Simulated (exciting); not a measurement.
# LiF (Griceite) (Fm-3m) in exciting: a series of runs

Aim: see how the results for LiF (Griceite) move with the level of theory and the settings. Levels: LDA-VWN, PW91, LDA, RGE2+TS. Tasks: electric field gradients, equation of state, optical spectrum.

Everything below comes from runs of exciting sodium. Logs are shortened: lines on timing, memory, paths and dates and some standing lists are left out, and cuts for length are marked.

### Step 1. The structure

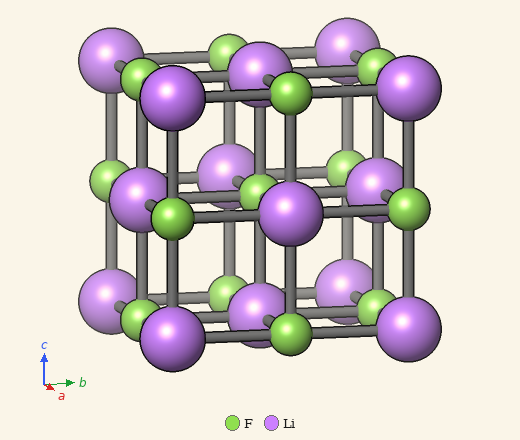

The structure, seen slightly off an axis (fluorine green, lithium purple).

### Step 2. Electric field gradients, LDA-VWN (cell strained at random at fixed volume)

File input.xml:

```xml
<input>
  <title>LiF</title>
  <structure speciespath="./" tshift="false">
    <crystal scale="1.88972612463">
      <basevect>-0.026692000000 1.987644000000 2.008103000000</basevect>
      <basevect>1.994455000000 -0.003893000000 1.985304000000</basevect>
      <basevect>2.033165000000 2.003554000000 -0.042603000000</basevect>
    </crystal>
    <species speciesfile="F.xml" rmt="1.45">
      <atom coord="0.500000000000 0.500000000000 0.500000000000"/>
    </species>
    <species speciesfile="Li.xml" rmt="1.7">
      <atom coord="0.000000000000 0.000000000000 0.000000000000"/>
    </species>
  </structure>
  <groundstate do="fromscratch" ngridk="7 7 7" rgkmax="7.5" gmaxvr="14" lmaxapw="10" lmaxmat="10" lmaxvr="8" stype="Gaussian" swidth="0.00367493" nempty="10" ValenceRelativity="zora" epsengy="1e-05" epspot="1e-05" maxscl="60" tforce="true" outputlevel="high">
    <libxc exchange="XC_LDA_X" correlation="XC_LDA_C_VWN"/>
  </groundstate>
  <properties>
    <EFG/>
    <mossbauer/>
  </properties>
</input>
```

Potentials or basis: all-electron LAPW+lo, shipped species files, valence relativity zora.

Run with:

```sh
$ OMP_NUM_THREADS=1 exciting_smp
```

INFO.OUT:

```text
================================================================================
EXCITING SODIUM started
[... 10 lines left out ...]

 Lattice vectors (cartesian) :
     -0.0504405697      3.7561027933      3.7947647000
      3.7689737179     -0.0073567038      3.7516808341
      3.8421250162      3.7861683359     -0.0805080021

 Reciprocal lattice vectors (cartesian) :
     -0.8094362513      0.8387250294      0.8148119054
      0.8359984889     -0.8306351810      0.8332846998
      0.8046329924      0.8258315181     -0.8067224630

 Unit cell volume                           :     110.2566803839
 Brillouin zone volume                      :       2.2497522379

 Species :    1 (F)
     parameters loaded from                 :    F.xml
     name                                   :    fluorine
     nuclear charge                         :      -9.00000000
     electronic charge                      :       9.00000000
     atomic mass                            :   34631.97043000
     muffin-tin radius                      :       1.45000000
     # of radial points in muffin-tin       :     250

     atomic positions (lattice) :
       1 :   0.50000000  0.50000000  0.50000000

 Species :    2 (Li)
     parameters loaded from                 :    Li.xml
     name                                   :    lithium
     nuclear charge                         :      -3.00000000
     electronic charge                      :       3.00000000
     atomic mass                            :   12652.66897000
     muffin-tin radius                      :       1.70000000
     # of radial points in muffin-tin       :     250

     atomic positions (lattice) :
       1 :   0.00000000  0.00000000  0.00000000

 Total number of atoms per unit cell        :       2

 Spin treatment                             :    spin-unpolarised

 Number of Bravais lattice symmetries       :       2
 Number of crystal symmetries               :       2

 k-point grid                               :       7    7    7
 Total number of k-points                   :     172
 k-point set is reduced with crystal symmetries

 R^MT_min * |G+k|_max (rgkmax)              :       7.50000000
 Species with R^MT_min                      :       1 (F)
 Maximum |G+k| for APW functions            :       5.17241379
 Maximum |G| for potential and density      :      14.00000000
 Polynomial order for pseudochg. density    :       9

 G-vector grid sizes                        :      24    24    25
 Total number of G-vectors                  :    5065

 Maximum angular momentum used for
     APW functions                          :      10
     computing H and O matrix elements      :      10
     potential and density                  :       8
     inner part of muffin-tin               :       2

 Total nuclear charge                       :     -12.00000000
 Total electronic charge                    :      12.00000000
 Total core charge                          :       2.00000000
 Total valence charge                       :      10.00000000

 Effective Wigner radius, r_s               :       1.29930672

 Number of empty states                     :      10
 Total number of valence states             :      16

 Maximum Hamiltonian size                   :     279
 Maximum number of plane-waves              :     272
 Total number of local-orbitals             :       7

 Exchange-correlation type                  :     100
     libxc; exchange: Slater exchange; correlation: Vosko, Wilk & Nusair (VWN5) (see libxc for references)

 Smearing scheme                            :    Gaussian
 Smearing width                             :       0.00367493

 Using multisecant Broyden potential mixing
[... 6 lines left out ...]
* Groundstate module started                                                   *
********************************************************************************
 Output level for this task is set to high

++++++++++++++++++++++++++++++++++++++++++++++++++++++++++++++++++++++++++++++++
[... 5 lines left out ...]
+ SCF iteration number :    1                                                  +
++++++++++++++++++++++++++++++++++++++++++++++++++++++++++++++++++++++++++++++++
 Total energy                               :      -108.77924758
 _______________________________________________________________
 Fermi energy                               :         0.07019791
 Kinetic energy                             :       105.83506763
 Coulomb energy                             :      -202.77945494
 Exchange energy                            :       -10.99082996
 Correlation energy                         :        -0.84403031
 Sum of eigenvalues                         :       -53.35266948
 Effective potential energy                 :      -159.18773712
 Coulomb potential energy                   :      -143.59160438
 xc potential energy                        :       -15.59613273
 Hartree energy                             :        31.77342050
 Electron-nuclear energy                    :      -207.13844539
 Nuclear-nuclear energy                     :       -27.41443005
 Madelung energy                            :      -130.98365275
 Core-electron kinetic energy               :         0.00000000

 DOS at Fermi energy (states/Ha/cell)       :         0.00000000

 Electron charges :
     core                                   :         2.00000000
     core leakage                           :         0.00000007
     valence                                :        10.00000000
     interstitial                           :         1.86181903
     charge in muffin-tin spheres :
                  atom     1     F          :         8.03445770
                  atom     2    Li          :         2.10372327
     total charge in muffin-tins            :        10.13818097
     total charge                           :        12.00000000

 Estimated fundamental gap                  :         0.37523601
        valence-band maximum at    1      0.0000  0.0000  0.0000
     conduction-band minimum at    1      0.0000  0.0000  0.0000

++++++++++++++++++++++++++++++++++++++++++++++++++++++++++++++++++++++++++++++++
+ SCF iteration number :    2                                                  +
++++++++++++++++++++++++++++++++++++++++++++++++++++++++++++++++++++++++++++++++
 Total energy                               :      -107.51637389
 _______________________________________________________________
 Fermi energy                               :         0.09597694
 Kinetic energy                             :       106.18559985
 Coulomb energy                             :      -201.98526633
 Exchange energy                            :       -10.87706849
 Correlation energy                         :        -0.83963892
 Sum of eigenvalues                         :       -52.90203729
 Effective potential energy                 :      -159.08763714
 Coulomb potential energy                   :      -143.64778834
 xc potential energy                        :       -15.43984880
 Hartree energy                             :        30.92304794
 Electron-nuclear energy                    :      -205.49388422
 Nuclear-nuclear energy                     :       -27.41443005
 Madelung energy                            :      -130.16137216
 Core-electron kinetic energy               :         0.00000000
[... 318 lines left out ...]
+ SCF iteration number :   10                                                  +
++++++++++++++++++++++++++++++++++++++++++++++++++++++++++++++++++++++++++++++++
 Total energy                               :      -106.91217321
 _______________________________________________________________
 Fermi energy                               :         0.11506359
 Kinetic energy                             :       106.43568474
 Coulomb energy                             :      -201.68693567
 Exchange energy                            :       -10.82351518
 Correlation energy                         :        -0.83740711
 Sum of eigenvalues                         :       -52.69328139
 Effective potential energy                 :      -159.12896613
 Coulomb potential energy                   :      -143.76286404
 xc potential energy                        :       -15.36610209
 Hartree energy                             :        30.50964158
 Electron-nuclear energy                    :      -204.78214719
 Nuclear-nuclear energy                     :       -27.41443005
 Madelung energy                            :      -129.80550365
 Core-electron kinetic energy               :         0.00000000

 DOS at Fermi energy (states/Ha/cell)       :         0.00000000

 Electron charges :
     core                                   :         2.00000000
     core leakage                           :         0.00000007
     valence                                :        10.00000000
     interstitial                           :         2.04183230
     charge in muffin-tin spheres :
                  atom     1     F          :         7.82095114
                  atom     2    Li          :         2.13721657
     total charge in muffin-tins            :         9.95816770
     total charge                           :        12.00000000

 Estimated fundamental gap                  :         0.32091144
        valence-band maximum at    1      0.0000  0.0000  0.0000
     conduction-band minimum at    1      0.0000  0.0000  0.0000

 RMS change in effective potential (target) :  0.320714E-08  ( 0.100000E-04)
 Absolute change in total energy   (target) :  0.124968E-05  ( 0.100000E-04)
 Charge distance                   (target) :  0.239741E-07  ( 0.100000E-04)
 Abs. change in max-nonIBS-force   (target) :   0.00000      ( 0.500000E-04)

++++++++++++++++++++++++++++++++++++++++++++++++++++++++++++++++++++++++++++++++
| Convergency criteria checked for the last 2 iterations                       +
| Convergence targets achieved. Performing final SCF iteration                 +
++++++++++++++++++++++++++++++++++++++++++++++++++++++++++++++++++++++++++++++++
 Total energy                               :      -106.91217332
 _______________________________________________________________
 Fermi energy                               :         0.11506358
 Kinetic energy                             :       106.43568482
 Coulomb energy                             :      -201.68693585
 Exchange energy                            :       -10.82351519
 Correlation energy                         :        -0.83740711
 Sum of eigenvalues                         :       -52.69328141
 Effective potential energy                 :      -159.12896623
 Coulomb potential energy                   :      -143.76286413
 xc potential energy                        :       -15.36610211
 Hartree energy                             :        30.50964167
 Electron-nuclear energy                    :      -204.78214746
 Nuclear-nuclear energy                     :       -27.41443005
 Madelung energy                            :      -129.80550378
 Core-electron kinetic energy               :         0.00000000

 DOS at Fermi energy (states/Ha/cell)       :         0.00000000

 Electron charges :
     core                                   :         2.00000000
     core leakage                           :         0.00000007
     valence                                :        10.00000000
     interstitial                           :         2.04183229
     charge in muffin-tin spheres :
                  atom     1     F          :         7.82095114
                  atom     2    Li          :         2.13721657
     total charge in muffin-tins            :         9.95816771
     total charge                           :        12.00000000

 Estimated fundamental gap                  :         0.32091144
        valence-band maximum at    1      0.0000  0.0000  0.0000
     conduction-band minimum at    1      0.0000  0.0000  0.0000

++++++++++++++++++++++++++++++++++++++++++++++++++++++++++++++++++++++++++++++++
+ Self-consistent loop stopped                                                 +
++++++++++++++++++++++++++++++++++++++++++++++++++++++++++++++++++++++++++++++++
 STATE.OUT is written

--------------------------------------------------------------------------------
- Writing atomic positions and forces                                          -
--------------------------------------------------------------------------------

 Atomic positions (lattice) :
 atom     1   F  :     0.50000000    0.50000000    0.50000000
 atom     2  Li  :     0.00000000    0.00000000    0.00000000

 Total atomic forces including IBS (cartesian) :
 atom     1   F  :     0.00000000    0.00000000    0.00000000
 atom     2  Li  :     0.00000000    0.00000000    0.00000000

 Atomic force components including IBS (cartesian) :
 atom     1   F  :     0.00000000    0.00000000    0.00000000   HF force
                 :     0.00000000    0.00000000    0.00000000   core correction
                 :     0.00000000    0.00000000    0.00000000   IBS correction
 atom     2  Li  :     0.00000000    0.00000000    0.00000000   HF force
                 :     0.00000000    0.00000000    0.00000000   core correction
                 :     0.00000000    0.00000000    0.00000000   IBS correction

********************************************************************************
* Groundstate module stopped                                                   *
********************************************************************************

================================================================================
| EXCITING SODIUM stopped                                                      =
================================================================================
```

Wall time 2.4 min (1 thread of Arm Neoverse V1, shared host); peak memory 0.12 GiB.

Results:

```
Free energy                                       : -2909.2284 eV
Band gap on the k mesh                            : 8.73 eV, direct
All electrons inside the program's atomic spheres : F 7.82; Li 2.14 (radii F 1.45, Li 1.7 bohr)
```

Levels at points of the mesh, in eV from the valence-band top:
| k point | band 2 | band 3 | band 4 | band 5 | band 6 | band 7 | band 8 | band 9 |
| --- | --- | --- | --- | --- | --- | --- | --- | --- |
| (0.00, 0.00, 0.00) | -19.68 | -0.19 | -0.11 | 0.00 | 8.73 | 23.09 | 23.25 | 23.50 |

Electric field gradients, principal values (1e21 V/m²):
| atom | Vxx | Vyy | Vzz | η |
| --- | --- | --- | --- | --- |
| 1 F | -0.082 | -0.399 | 0.480 | 0.66 |
| 2 Li | -0.006 | -0.023 | 0.030 | 0.57 |

Caveat: EFG.OUT prints the tensor in atomic units and with the sign opposite to the usual one.

(Continued in part 2 of 3.)
